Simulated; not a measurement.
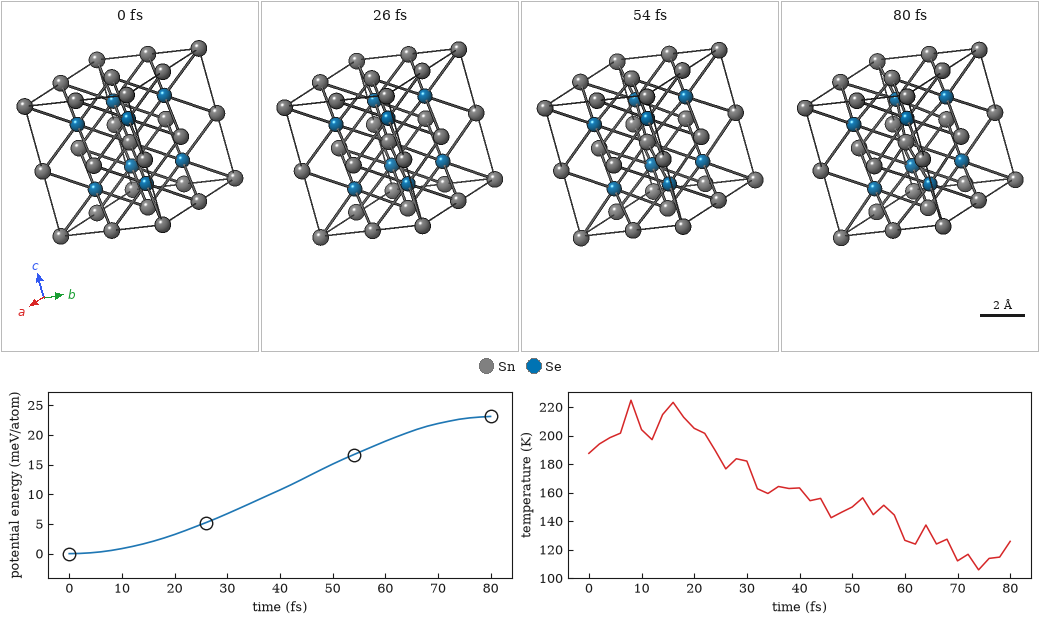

First-principles dynamics of a 16-atom cell of SnSe (built on the measured structure type), 80 fs long. Frames and the history of the run. A ball-and-stick model of the reduced simulation cell, seen slightly off an axis. Bonds to atoms that aren't drawn are left out. Lengths and directions refer to the drawn axes.

Method: DFT, PBE, plane waves, PAW. Settings: plane-wave cutoff 420 eV; k-point mesh 2 × 2 × 2; Fermi-Dirac smearing 0.02 eV; Langevin thermostat (NVT); set temperature 200 K; time step 2 fs.

The input:
```yaml
crystal:
  lattice:
    - [0.0, 5.9697789912, 5.9697789912]
    - [5.9697789912, 0.0, 5.9697789912]
    - [5.9697789912, 5.9697789912, 0.0]
  atoms:
    - { symbol: Sn, position: [0.0, 0.0, 0.0] }
    - { symbol: Se, position: [0.25, 0.25, 0.25] }
    - { symbol: Sn, position: [0.0, 0.0, 0.5] }
    - { symbol: Se, position: [0.25, 0.25, 0.75] }
    - { symbol: Sn, position: [0.0, 0.5, 0.0] }
    - { symbol: Se, position: [0.25, 0.75, 0.25] }
    - { symbol: Sn, position: [0.0, 0.5, 0.5] }
    - { symbol: Se, position: [0.25, 0.75, 0.75] }
    - { symbol: Sn, position: [0.5, 0.0, 0.0] }
    - { symbol: Se, position: [0.75, 0.25, 0.25] }
    - { symbol: Sn, position: [0.5, 0.0, 0.5] }
    - { symbol: Se, position: [0.75, 0.25, 0.75] }
    - { symbol: Sn, position: [0.5, 0.5, 0.0] }
    - { symbol: Se, position: [0.75, 0.75, 0.25] }
    - { symbol: Sn, position: [0.5, 0.5, 0.5] }
    - { symbol: Se, position: [0.75, 0.75, 0.75] }
kpoints:
  mp_grid: { grid: [2, 2, 2] }
hamiltonian:
  xc: pbe
scf:
  occupations: { method: fermi_dirac, width: 0.02 }
md:
  ensemble: nvt_langevin
  temperature: 200
  timestep: 2.0
  n_steps: 40
  initial_velocities: maxwell_boltzmann
  seed: 729
```

Launched with:
```bash
dft run input.yaml --threads 4 --pin off --max-ram 3686MiB --backend cpu --events-out ev --progress --plain --runs-dir out
```

Describe the run.

Answer. The mean temperature in the second half is 135 K (standard deviation 17 K). That is still far from the set 200 K: the thermostat hasn't settled it within this run. The temperature is still falling (179 K in the second quarter, 120 K in the last), so the run isn't equilibrated. The potential energy still changes at the end, so equilibrium isn't shown. The potential energy in the second half lies on average 18.2 meV per atom above the first frame. Root-mean-square distances from the starting positions over the second half, with the common drift of all atoms taken out: Se 0.11 Å, Sn 0.11 Å. The run lasts only 80 fs, too short to tell vibration from diffusion.

Cost: 4.4 min on 4 threads of Arm Neoverse V1, with other jobs on the host, peak memory 1.9 GiB.
